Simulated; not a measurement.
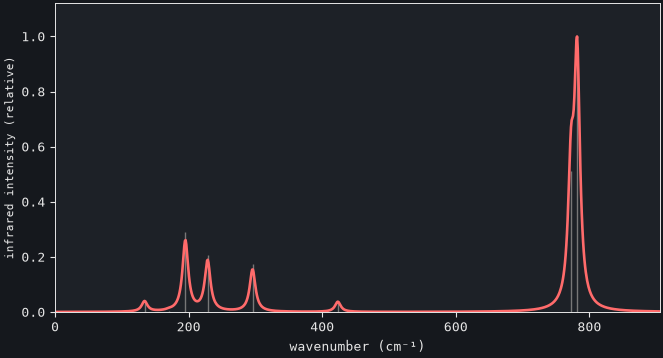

Calculation: infrared-active and silent optical phonons at the zone centre of an insulator with atoms at rest in the given cell, intensity summed over the level, zero macroscopic field, imaginary frequencies are negative; PAW. Level: PBEsol, no spin polarisation.

wave cutoff 420 eV; k mesh 6×6×6; occupations fixed; pressure 0 GPa.

Starting cell:
```
CELL_PARAMETERS angstrom
-2.61162 2.61162 5.62588
2.61162 -2.61162 5.62588
2.61162 2.61162 -5.62588
ATOMIC_POSITIONS crystal
Ca 0.75000 0.25000 0.50000
Ca 0.00000 0.00000 0.00000
W 0.25000 0.75000 0.50000
W 0.50000 0.50000 0.00000
O 0.09537 0.99276 0.41409
O 0.74276 0.82867 0.39739
O 0.57867 0.68128 0.58591
O 0.43128 0.34537 0.60261
O 0.65463 0.25724 0.08591
O 0.00724 0.42133 0.10261
O 0.17133 0.56872 0.91409
O 0.31872 0.90463 0.89739
```

Infrared spectrum of the zone-centre phonons for CaWO₄, space group I4_1/a (No. 88). Lines are broadened by Lorentzians of 10 cm⁻¹ full width; the spectrum is scaled to its strongest line. These are zero-field (TO) frequencies; inactive modes don't show.

The strongest infrared line is at 781.5 cm⁻¹, followed by 772.4 (51 % of it), 195.0 (29 % of it) and 228.3 (21 % of it).

Timing: the PBEsol phonon run behind this took 7.9 min (wall time) on 4 threads of Arm Neoverse V2, with a peak memory of 4 GiB. Command: `dft run input.yaml --threads 4 --pin off --max-ram 12288MiB --backend cpu --events-out ev --progress --plain --runs-dir out`. The host was shared, and the program was a development build.
